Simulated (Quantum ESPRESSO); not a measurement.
## Relaxation of cell and atoms, with input and output: Ni$_{3}$Si (part 3 of 3)

The same run, continued: Ni$_{3}$Si (Pm-3m, 4 atoms in the cell); Kohn-Sham DFT of a periodic cell, PBEsol, GBRV 1.5 PBEsol, no spin polarisation (Quantum ESPRESSO 7.5); cutoff 612.26 eV, 12×12×12 k-mesh, methfessel-paxton of 0.05 eV. The structure derives from an entry of the Crystallography Open Database.

Geometry of the input (Å; fractional positions):
```
3.5420  0.0000  0.0000
0.0000  3.5420  0.0000
0.0000  0.0000  3.5420
Si 0.0000  0.0000  0.0000
Ni 0.0000  0.5000  0.5000
Ni 0.5000  0.0000  0.5000
Ni 0.5000  0.5000  0.0000
```

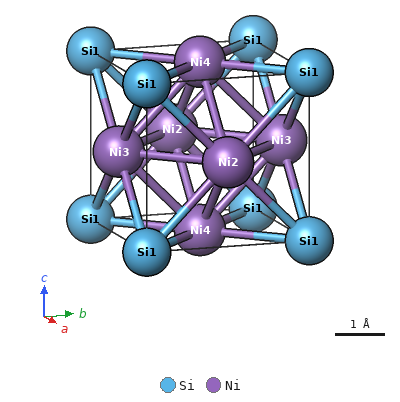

*The structure as given in the input (ball-and-stick view of the cell of the calculation, seen slightly off an axis; atoms are numbered from 1 in the order of the input).*

Output, continued:
```
   -85.0232 -85.0196 -85.0160 -45.7058 -45.6507 -45.6495 -45.6114 -45.6090
   -45.5581 -45.5544 -45.4639 -45.4010   9.1966  11.4347  11.8421  13.7553
    14.0776  14.9459  15.0173  15.0267  15.6534  15.6577  16.2650  16.3816
    16.4881  16.5713  16.7610  16.9545  17.1088  18.6567  18.7177  22.4916
    24.8236  25.3027  25.7215  27.9354  29.5930  29.9190  31.7470

          k = 0.0853-0.5116-0.5116 (  1424 PWs)   bands (ev):

   -85.0196 -85.0196 -85.0196 -45.7084 -45.6495 -45.6495 -45.6090 -45.6090
   -45.5624 -45.5519 -45.4655 -45.3989   9.3751  11.6150  11.6150  13.7418
    13.9836  15.0114  15.0114  15.0435  15.6750  15.6750  16.2190  16.4590
    16.4663  16.4663  16.7679  16.8641  17.0375  18.5918  18.5918  22.7072
    25.0911  25.0911  25.6716  27.6343  29.8070  29.8070  31.3379

          k = 0.1705 0.1705 0.1705 (  1436 PWs)   bands (ev):

   -85.0413 -85.0089 -85.0089 -45.6855 -45.6606 -45.6606 -45.6202 -45.6202
   -45.5986 -45.4868 -45.4320 -45.4320   6.6265  12.8227  13.2800  13.2800
    13.8345  14.4539  14.4539  15.2105  15.8005  15.8005  16.5668  16.5668
    17.0678  17.0678  17.1146  17.5664  17.8520  18.7675  18.7675  24.8771
    25.6750  25.7764  25.7764  26.1460  26.1460  31.3355  31.3355

          k = 0.1705 0.1705 0.2558 (  1417 PWs)   bands (ev):

   -85.0387 -85.0115 -85.0089 -45.6852 -45.6615 -45.6577 -45.6216 -45.6130
   -45.5937 -45.5024 -45.4351 -45.4278   7.0110  12.3938  13.1145  13.5008
    13.8679  14.4883  14.6081  15.1665  15.6545  15.6964  16.4648  16.6053
    16.8731  16.9561  17.0746  17.4942  17.8104  18.8726  19.0911  23.8399
    24.7026  25.8568  26.0763  26.2635  27.4086  31.0244  32.0068

          k = 0.1705 0.1705 0.3410 (  1424 PWs)   bands (ev):

   -85.0354 -85.0147 -85.0088 -45.6822 -45.6625 -45.6581 -45.6224 -45.6046
   -45.5892 -45.5165 -45.4383 -45.4258   7.5100  11.5991  13.1466  13.7091
    13.9660  14.5974  14.7176  15.2130  15.5116  15.6104  16.3968  16.5809
    16.6433  16.8457  17.0748  17.2975  17.7440  19.3312  19.4502  22.6999
    23.6369  26.0213  26.2526  26.7577  28.6726  30.7292  31.6411

          k = 0.1705 0.1705 0.4263 (  1434 PWs)   bands (ev):

   -85.0322 -85.0180 -85.0088 -45.6775 -45.6632 -45.6609 -45.6227 -45.5978
   -45.5860 -45.5265 -45.4408 -45.4253   8.0358  10.8376  13.1693  13.8291
    14.0663  14.7768  14.8152  15.3342  15.3377  15.5508  16.3389  16.4639
    16.5693  16.7454  17.0730  17.1172  17.6885  19.7653  19.9743  21.6631
    22.8866  26.1862  26.4083  27.2659  28.7507  30.5897  31.8904

          k = 0.1705 0.1705-0.5116 (  1434 PWs)   bands (ev):

   -85.0305 -85.0197 -85.0088 -45.6745 -45.6635 -45.6631 -45.6228 -45.5952
   -45.5848 -45.5301 -45.4417 -45.4253   8.3128  10.4741  13.1753  13.8622
    14.1058  14.8031  15.0507  15.1301  15.4418  15.4866  16.3085  16.4039
    16.6100  16.6601  17.0417  17.0726  17.6678  19.9032  20.6956  20.8123
    22.6018  26.2617  26.4718  27.5233  28.5873  30.3823  31.6890

          k = 0.1705 0.2558 0.2558 (  1429 PWs)   bands (ev):

   -85.0363 -85.0125 -85.0103 -45.6874 -45.6650 -45.6594 -45.6150 -45.6074
   -45.5873 -45.5195 -45.4351 -45.4235   7.3800  12.3988  12.7833  13.4908
    13.9719  14.5444  14.7239  15.1124  15.5441  15.6202  16.5251  16.5440
    16.7563  16.8484  16.9860  17.5295  17.7757  18.6587  19.2615  22.8761
    24.6433  25.2085  26.1514  27.4664  27.7974  30.6324  31.9828

          k = 0.1705 0.2558 0.3410 (  1431 PWs)   bands (ev):

   -85.0332 -85.0150 -85.0107 -45.6876 -45.6684 -45.6613 -45.6121 -45.5997
   -45.5803 -45.5345 -45.4377 -45.4193   7.8545  11.8178  12.7580  13.6390
    14.1120  14.5972  14.8308  15.1350  15.4248  15.5761  16.4625  16.5621
    16.6286  16.7134  16.9698  17.3718  17.6999  18.7725  19.5560  21.8468
    23.7930  25.4826  26.3645  27.8516  29.0517  29.9023  31.9269

          k = 0.1705 0.2558 0.4263 (  1432 PWs)   bands (ev):

   -85.0301 -85.0180 -85.0108 -45.6868 -45.6693 -45.6642 -45.6110 -45.5935
   -45.5751 -45.5450 -45.4400 -45.4170   8.3449  11.1420  12.8091  13.7819
    14.2086  14.7109  14.8865  15.1887  15.3679  15.5246  16.3768  16.4811
    16.6018  16.6812  16.9445  17.1704  17.6282  19.0719  19.8113  21.0771
    23.0423  25.9874  26.5623  28.0863  28.6507  30.1916  32.5207

          k = 0.1705 0.2558-0.5116 (  1436 PWs)   bands (ev):

   -85.0285 -85.0196 -85.0108 -45.6864 -45.6677 -45.6672 -45.6107 -45.5912
   -45.5731 -45.5488 -45.4409 -45.4163   8.5953  10.8195  12.8263  13.8379
    14.2357  14.8013  14.9209  15.1498  15.3768  15.5060  16.3386  16.4322
    16.5957  16.7063  16.9202  17.0786  17.5992  19.2619  19.8966  20.7723
    22.7497  26.2449  26.6582  28.1893  28.2995  30.1744  33.1856

          k = 0.1705 0.3410 0.3410 (  1435 PWs)   bands (ev):

   -85.0305 -85.0160 -85.0124 -45.6929 -45.6713 -45.6634 -45.6040 -45.5967
   -45.5708 -45.5503 -45.4402 -45.4127   8.2908  11.9297  12.3018  13.6700
    14.2347  14.6019  14.9380  15.0907  15.3837  15.5849  16.4196  16.5038
    16.5559  16.7264  16.8965  17.3224  17.5919  18.5317  19.5802  21.1524
    24.1208  24.5700  26.6232  28.5023  29.3730  29.9624  32.1009

          k = 0.1705 0.3410 0.4263 (  1431 PWs)   bands (ev):

   -85.0275 -85.0181 -85.0132 -45.6967 -45.6708 -45.6658 -45.6009 -45.5926
   -45.5641 -45.5613 -45.4425 -45.4085   8.7279  11.5005  12.3423  13.7554
    14.2305  14.6833  14.9694  15.1086  15.4369  15.5715  16.2942  16.4397
    16.6081  16.7207  16.8428  17.1462  17.5015  18.6068  19.3038  21.0090
    23.5245  24.9056  26.8529  27.6836  29.8861  30.6062  32.3459

          k = 0.1705 0.3410-0.5116 (  1436 PWs)   bands (ev):

   -85.0259 -85.0196 -85.0134 -45.6981 -45.6688 -45.6683 -45.6003 -45.5905
   -45.5653 -45.5617 -45.4434 -45.4071   8.9412  11.2441  12.4001  13.8127
    14.1952  14.7252  15.0240  15.0746  15.4937  15.5525  16.2546  16.3901
    16.6686  16.7369  16.7758  17.0464  17.4714  18.7622  19.0443  21.0632
    23.2175  25.1736  26.9612  27.2906  30.0287  30.6401  32.6918

          k = 0.1705 0.4263 0.4263 (  1434 PWs)   bands (ev):

   -85.0247 -85.0187 -85.0155 -45.7034 -45.6702 -45.6671 -45.5943 -45.5918
   -45.5726 -45.5569 -45.4449 -45.4029   9.0961  11.7607  11.9578  13.7610
    14.0717  14.7941  14.9292  15.1965  15.5240  15.6160  16.1551  16.5090
    16.5319  16.7510  16.7648  17.0224  17.3535  18.4565  18.8084  21.2449
    23.9824  24.1774  26.7895  27.1340  31.0477  31.0765  32.3273

          k = 0.1705 0.4263-0.5116 (  1420 PWs)   bands (ev):

   -85.0228 -85.0196 -85.0164 -45.7058 -45.6687 -45.6684 -45.5930 -45.5903
   -45.5768 -45.5544 -45.4459 -45.4010   9.2663  11.6481  12.0070  13.7912
    13.9575  14.8350  14.9314  15.2404  15.5981  15.6079  16.1010  16.4854
    16.5850  16.6976  16.7467  16.9308  17.3034  18.5054  18.5647  21.3889
    23.7516  24.3696  26.3998  27.2309  31.1547  31.3115  32.6631

          k = 0.1705-0.5116-0.5116 (  1428 PWs)   bands (ev):

   -85.0196 -85.0196 -85.0196 -45.7084 -45.6685 -45.6685 -45.5903 -45.5903
   -45.5812 -45.5519 -45.4469 -45.3989   9.4126  11.8339  11.8339  13.7825
    13.8236  14.8995  14.8995  15.3192  15.6378  15.6378  16.0364  16.5643
    16.5643  16.5983  16.7413  16.8417  17.2354  18.4335  18.4335  21.5527
    24.0448  24.0448  25.9867  27.3430  31.4371  31.4371  33.2524

          k = 0.2558 0.2558 0.2558 (  1442 PWs)   bands (ev):

   -85.0341 -85.0124 -85.0124 -45.6901 -45.6684 -45.6684 -45.6010 -45.6010
   -45.5830 -45.5377 -45.4256 -45.4256   7.7295  12.3017  13.0652  13.0652
    14.1198  14.6762  14.6762  15.1211  15.4956  15.4956  16.5372  16.5372
    16.5644  16.8878  16.8878  17.6159  17.8054  18.7386  18.7386  22.6953
    24.0112  24.0112  27.7264  27.7264  28.1723  29.5550  33.2222

          k = 0.2558 0.2558 0.3410 (  1429 PWs)   bands (ev):

   -85.0313 -85.0152 -85.0124 -45.6909 -45.6754 -45.6714 -45.5979 -45.5889
   -45.5772 -45.5535 -45.4279 -45.4190   8.1728  11.9429  12.7771  13.3991
    14.2732  14.6167  14.7843  15.1606  15.4349  15.4508  16.4001  16.5039
    16.5785  16.7818  16.9108  17.4719  17.7573  18.7423  18.8260  21.7872
    23.0911  24.3084  28.0204  28.1517  28.4399  29.8389  33.1718

          k = 0.2558 0.2558 0.4263 (  1431 PWs)   bands (ev):

   -85.0284 -85.0180 -85.0124 -45.6897 -45.6799 -45.6744 -45.5968 -45.5807
   -45.5725 -45.5643 -45.4296 -45.4152   8.6179  11.4196  12.6919  13.7046
    14.3535  14.5487  14.9150  15.1804  15.3751  15.4767  16.2950  16.4355
    16.6575  16.7569  16.8784  17.2080  17.6808  18.8901  19.1119  20.8801
    22.5176  24.8142  27.4930  28.2657  28.4829  31.0814  33.3616

          k = 0.2558 0.2558-0.5116 (  1432 PWs)   bands (ev):

   -85.0268 -85.0196 -85.0124 -45.6888 -45.6815 -45.6758 -45.5964 -45.5777
   -45.5707 -45.5682 -45.4302 -45.4140   8.8358  11.1572  12.6746  13.8431
    14.3679  14.5078  15.0772  15.0810  15.3476  15.5088  16.2596  16.4020
    16.7398  16.7875  16.8111  17.0632  17.6454  18.9130  19.4286  20.3880
    22.3240  25.0970  27.0980  28.3641  28.5815  31.3334  34.2265

          k = 0.2558 0.3410 0.3410 (  1433 PWs)   bands (ev):

   -85.0289 -85.0160 -85.0140 -45.6943 -45.6814 -45.6768 -45.5879 -45.5833
   -45.5701 -45.5698 -45.4260 -45.4138   8.5665  11.9487  12.6267  13.4047
    14.3803  14.5842  14.7648  15.2241  15.4324  15.4670  16.2282  16.5284
    16.5448  16.7988  16.8817  17.4561  17.7238  18.4001  18.7875  21.1734
    23.1182  23.5183  27.2582  28.4083  29.7206  30.4971  33.8241

          k = 0.2558 0.3410 0.4263 (  1435 PWs)   bands (ev):

   -85.0263 -85.0181 -85.0144 -45.6971 -45.6842 -45.6799 -45.5853 -45.5809
   -45.5772 -45.5639 -45.4268 -45.4089   8.9435  11.7320  12.4943  13.6516
    14.2807  14.5621  14.8330  15.3003  15.4617  15.5087  16.1106  16.4764
    16.6065  16.7989  16.8672  17.2188  17.6483  18.4254  18.7738  20.6143
    22.6619  23.8315  26.3513  28.6654  30.2786  31.7946  33.7826

          k = 0.2558 0.3410-0.5116 (  1442 PWs)   bands (ev):

   -85.0247 -85.0196 -85.0145 -45.6982 -45.6845 -45.6813 -45.5856 -45.5841
   -45.5748 -45.5616 -45.4273 -45.4072   9.1168  11.5755  12.4694  13.8496
    14.1435  14.5398  14.8965  15.3172  15.4689  15.5455  16.0696  16.4560
    16.6841  16.7543  16.9356  17.0038  17.6151  18.5019  18.7585  20.3979
    22.4568  24.1076  25.9300  28.7711  30.4270  32.2379  34.0918

          k = 0.2558 0.4263 0.4263 (  1437 PWs)   bands (ev):

   -85.0238 -85.0186 -85.0163 -45.7034 -45.6851 -45.6827 -45.5924 -45.5779
   -45.5762 -45.5568 -45.4272 -45.4032   9.2365  11.9578  12.3016  13.6852
    14.0536  14.6797  14.7455  15.4871  15.5365  15.5629  15.9736  16.5435
    16.5437  16.7793  16.8507  17.1101  17.5371  18.2282  18.4761  20.5278
    23.0007  23.2377  25.4180  28.9372  31.8272  32.4341  33.7911

          k = 0.2558 0.4263-0.5116 (  1436 PWs)   bands (ev):

   -85.0222 -85.0196 -85.0170 -45.7057 -45.6848 -45.6841 -45.5964 -45.5770
   -45.5744 -45.5544 -45.4275 -45.4011   9.3622  11.9845  12.2700  13.8178
    13.8500  14.6715  14.7724  15.5490  15.5731  15.6052  15.9211  16.5425
    16.5982  16.7402  16.8843  16.9312  17.4953  18.2585  18.3070  20.5311
    22.8580  23.4103  24.9764  29.0481  32.2489  32.9087  33.8290

          k = 0.2558-0.5116-0.5116 (  1436 PWs)   bands (ev):

   -85.0196 -85.0196 -85.0196 -45.7083 -45.6849 -45.6849 -45.6005 -45.5743
   -45.5743 -45.5518 -45.4278 -45.3989   9.4645  12.1822  12.1822  13.6563
    13.8485  14.7297  14.7297  15.6143  15.6143  15.6782  15.8575  16.6320
    16.6320  16.7052  16.7969  16.7983  17.4351  18.1881  18.1881  20.6069
    23.1469  23.1469  24.5119  29.1606  33.2351  33.2351  35.1351

          k = 0.3410 0.3410 0.3410 (  1436 PWs)   bands (ev):

   -85.0268 -85.0160 -85.0160 -45.6966 -45.6871 -45.6871 -45.5864 -45.5750
   -45.5750 -45.5674 -45.4149 -45.4149   8.8933  11.9663  13.0396  13.0396
    14.5246  14.5535  14.5535  15.4044  15.4734  15.4734  16.0595  16.5237
    16.5237  16.8405  16.8405  17.5362  17.7706  18.2637  18.2637  20.8925
    22.7566  22.7566  26.1089  30.0701  30.0701  31.2003  35.3271

          k = 0.3410 0.3410 0.4263 (  1439 PWs)   bands (ev):

   -85.0246 -85.0182 -85.0160 -45.6987 -45.6935 -45.6896 -45.5976 -45.5729
   -45.5667 -45.5624 -45.4158 -45.4080   9.1842  11.9813  12.6935  13.4916
    14.2811  14.4914  14.6665  15.5053  15.5122  15.5911  15.9431  16.4893
    16.5579  16.8096  16.8507  17.3194  17.7229  18.2021  18.2378  20.3431
    22.3156  23.0111  25.1764  30.3490  30.8540  32.6123  35.0114

          k = 0.3410 0.3410-0.5116 (  1426 PWs)   bands (ev):

   -85.0232 -85.0196 -85.0160 -45.6994 -45.6957 -45.6904 -45.6015 -45.5726
   -45.5638 -45.5603 -45.4161 -45.4057   9.3075  11.9894  12.5430  13.8929
    13.9532  14.4724  14.7178  15.5188  15.5319  15.6647  15.9003  16.4851
    16.6021  16.7556  16.9249  17.1090  17.6875  18.1933  18.3255  20.0721
    22.1742  23.2597  24.7338  30.4585  31.0467  33.5341  34.9272

          k = 0.3410 0.4263 0.4263 (  1432 PWs)   bands (ev):

   -85.0228 -85.0186 -85.0174 -45.7034 -45.6963 -45.6948 -45.6085 -45.5655
   -45.5643 -45.5568 -45.4129 -45.4035   9.3812  12.2244  12.7428  13.4950
    14.1212  14.5154  14.5550  15.5549  15.5584  15.8218  15.8420  16.5164
    16.5188  16.7811  16.7937  17.2717  17.6810  17.9761  18.0738  20.0654
    22.3836  22.5837  24.2360  30.8365  32.2753  33.3988  35.5033

          k = 0.3410 0.4263-0.5116 (  1428 PWs)   bands (ev):

   -85.0214 -85.0196 -85.0177 -45.7056 -45.6974 -45.6957 -45.6124 -45.5648
   -45.5622 -45.5543 -45.4127 -45.4012   9.4587  12.4079  12.6038  13.6823
    13.9223  14.4920  14.5683  15.5773  15.5782  15.7732  15.9425  16.5335
    16.5472  16.7235  16.8030  17.1366  17.6460  17.9947  18.0015  19.9433
    22.3008  22.7173  23.7765  30.9622  32.7688  34.3739  35.1196

          k = 0.3410-0.5116-0.5116 (  1428 PWs)   bands (ev):

   -85.0196 -85.0196 -85.0196 -45.7082 -45.6975 -45.6975 -45.6162 -45.5621
   -45.5621 -45.5518 -45.4123 -45.3989   9.5169  12.6289  12.6289  13.5187
    13.9297  14.5108  14.5108  15.6037  15.6037  15.7158  16.0435  16.6009
    16.6009  16.6696  16.7332  17.0296  17.5978  17.9362  17.9362  19.9097
    22.5305  22.5305  23.2808  31.0905  34.7050  34.7050  36.8725

          k = 0.4263 0.4263 0.4263 (  1424 PWs)   bands (ev):

   -85.0215 -85.0186 -85.0186 -45.7042 -45.7024 -45.7024 -45.6191 -45.5576
   -45.5576 -45.5560 -45.4037 -45.4037   9.4895  12.5444  13.2238  13.2238
    14.2265  14.2265  14.4423  15.5765  15.5765  15.7160  16.1493  16.4793
    16.4793  16.7227  16.7227  17.3080  17.7476  17.8292  17.8292  19.7370
    22.2195  22.2195  23.3235  32.5883  32.5883  34.1221  36.7125

          k = 0.4263 0.4263-0.5116 (  1424 PWs)   bands (ev):

   -85.0205 -85.0196 -85.0186 -45.7059 -45.7049 -45.7030 -45.6228 -45.5570
   -45.5549 -45.5539 -45.4038 -45.4006   9.5296  12.8462  12.9402  13.5467
    13.9829  14.3213  14.3512  15.5848  15.5918  15.6717  16.2497  16.4589
    16.4990  16.6833  16.6982  17.2484  17.7255  17.7921  17.8302  19.6009
    22.1052  22.3187  22.8743  32.7060  33.3169  35.1163  35.6880

          k = 0.4263-0.5116-0.5116 (  1424 PWs)   bands (ev):

   -85.0196 -85.0196 -85.0196 -45.7081 -45.7054 -45.7054 -45.6264 -45.5544
   -45.5544 -45.5518 -45.4023 -45.3988   9.5556  13.1079  13.1079  13.4297
    14.0020  14.2378  14.2378  15.5979  15.5979  15.6258  16.3123  16.4792
    16.4792  16.6438  16.6652  17.2591  17.7031  17.7829  17.7829  19.4873
    22.1914  22.1914  22.4119  33.0771  34.5481  35.2933  35.2933

          k =-0.5116-0.5116-0.5116 (  1472 PWs)   bands (ev):

   -85.0196 -85.0196 -85.0196 -45.7081 -45.7081 -45.7081 -45.6299 -45.5518
   -45.5518 -45.5518 -45.3988 -45.3988   9.5699  13.3990  13.3990  13.3990
    14.0318  14.0318  14.0318  15.5950  15.5950  15.5950  16.4076  16.4076
    16.4076  16.6344  16.6344  17.3682  17.7394  17.7394  17.7394  19.3470
    22.0855  22.0855  22.0855  34.7172  35.3997  35.3998  35.3998

     the Fermi energy is    17.9384 ev

!    total energy              =   -1038.97537163 Ry
     estimated scf accuracy    <          9.9E-14 Ry
     smearing contrib. (-TS)   =       0.00000003 Ry
     internal energy E=F+TS    =   -1038.97537167 Ry

     The total energy is F=E-TS. E is the sum of the following terms:
     one-electron contribution =    -653.70629367 Ry
     hartree contribution      =     365.02716989 Ry
     xc contribution           =    -110.23176193 Ry
     ewald contribution        =    -640.06448597 Ry

     convergence has been achieved in  20 iterations

     Forces acting on atoms (cartesian axes, Ry/au):

     atom    1 type  1   force =     0.00000000    0.00000000    0.00000000
     atom    2 type  2   force =     0.00000000    0.00000000    0.00000000
     atom    3 type  2   force =     0.00000000    0.00000000    0.00000000
     atom    4 type  2   force =     0.00000000    0.00000000    0.00000000

     Total force =     0.000000     Total SCF correction =     0.000000

     Computing stress (Cartesian axis) and pressure

          total   stress  (Ry/bohr**3)                   (kbar)     P=       -2.29
  -0.00001559   0.00000000   0.00000000           -2.29        0.00        0.00
   0.00000000  -0.00001559   0.00000000            0.00       -2.29        0.00
   0.00000000   0.00000000  -0.00001559            0.00        0.00       -2.29

=------------------------------------------------------------------------------=
   JOB DONE.
=------------------------------------------------------------------------------=
```

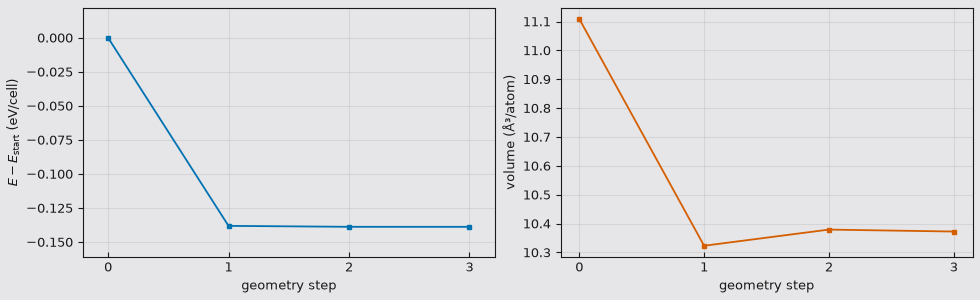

*Progress of the relaxation, step by step (steps are counted from 0).*

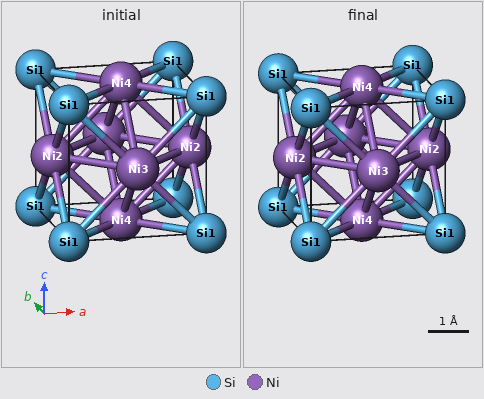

*Before (left) and after (right) the relaxation, at one scale (ball-and-stick view of the cell of the calculation, seen slightly off an axis).*

The atoms keep their places relative to the cell (all moves are under 0.005 Å). The drawn cell changes as follows: a = b = c 3.542 → 3.462 Å (−2.3 %); the volume changes by −6.6 %. Among the contacts that change: Si1–Ni2 2.505 → 2.448 Å, Ni2–Ni3 2.505 → 2.448 Å. The space group stays Pm-3m (No. 221). Over 3 geometry steps the energy falls by 0.139 eV per cell of the calculation. All forces vanish by symmetry, so only the cell relaxes. (Atoms are counted from 1 in the order of the input.)

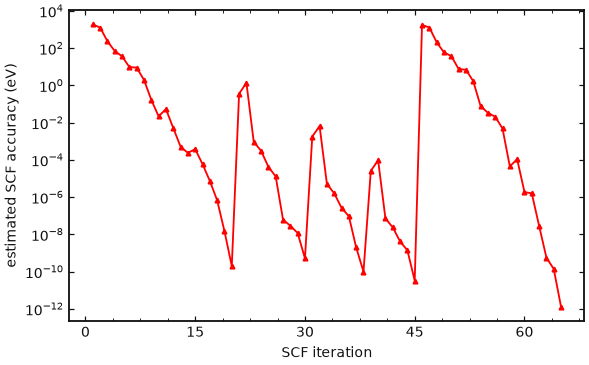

*Convergence of the self-consistent field: estimated SCF accuracy against the iteration.*

The field takes 65 iterations in all.

Time and hardware: the PBEsol cell relaxation behind this (4 atoms in its input) took 1.9 min of wall time on 4 MPI ranks of AMD EPYC 7R43 (Zen 3). Command: `OMP_NUM_THREADS=1 mpirun -n 4 pw.x -nk 4 -in pw.in > pw.out`. The host was shared with other jobs, which can slow a run.
